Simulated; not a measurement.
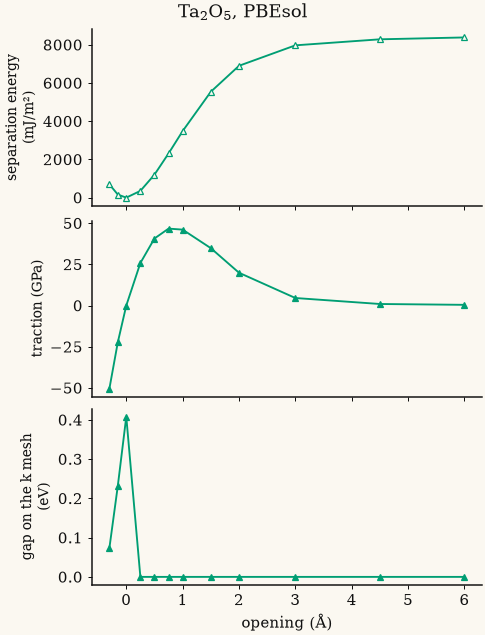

How it was computed, with an electronic-structure code: rigid opening of a crystal across a plane by lengthening cell vector c along the normal, one cut a cell, unrelaxed, by plane-wave density functional theory with PAW datasets, free energies less that of the undisturbed cell; scalar-relativistic. Level: PBEsol, no spin polarisation.

- wave cutoff: 420 eV
- k mesh: 9×9×3
- occupations: Gaussian
- smearing width: 0.03 eV
- k shift: (0, 0, 0) (mesh steps)
- start: relaxed
- height of the cut: 0 (fraction of cell vector c)

The given structure:
```xyz
14
Lattice="-3.6700 0.0000 0.0000 0.0000 -3.8591 0.0000 0.0000 0.0000 12.8670" Properties=species:S:1:pos:R:3 pbc="T T T"
Ta   -1.8350    0.0000    0.5764
Ta   -1.8350    0.0000    7.0099
Ta    0.0000    0.0000   10.2267
Ta    0.0000    0.0000    3.7932
O    -1.8350   -1.9295    0.5764
O    -1.8350   -1.9295    7.0099
O     0.0000    0.0000    1.7296
O     0.0000    0.0000    8.1631
O     0.0000   -1.9295   10.2267
O     0.0000   -1.9295    3.7932
O    -1.8350    0.0000   10.2267
O    -1.8350    0.0000    3.7932
O     0.0000    0.0000   12.2902
O     0.0000    0.0000    5.8567
```

**Figure.** Separation energy, traction and gap on the k mesh against opening for Ta₂O₅, space group Pmmm (No. 47).

The energy levels off at about 8380 mJ/m², the work of separating the two rigid halves, or 4190 mJ/m² for each new face on average. The energy rises on both sides of the starting structure, which is therefore the lowest of these points. The separation energy is 697.9 mJ/m² at opening −0.30 Å and 8384.4 mJ/m² at 6.00 Å; the lowest computed point is at opening 0.00 Å (0.0 mJ/m²), and no other minimum shows. The traction goes from −50.53 GPa at opening −0.30 Å to 0.45 GPa at 6.00 Å, not monotonically, with a high of 46.72 GPa at 0.75 Å. The gap on the k mesh is closed at 9 of the 12 points and is largest, 0.408 eV, at 0.00 Å.

Note: gap closes along the scan on a mesh chosen for the insulator; narrow smearing for a metal; odd k mesh can miss points on the zone edge.

Time and hardware: 12 of the runs behind this (PBEsol single point; inputs of 14 atoms) took 13 to 64 s of wall time each (median 23 s), on 2 threads of Intel Xeon 6975P-C (Granite Rapids). Launch command: `dft run input.yaml --threads 2 --pin off --max-ram 5120MiB --backend cpu --events-out ev --progress --plain --runs-dir out`. The hosts were shared, so the times are rough. The program was a development build.
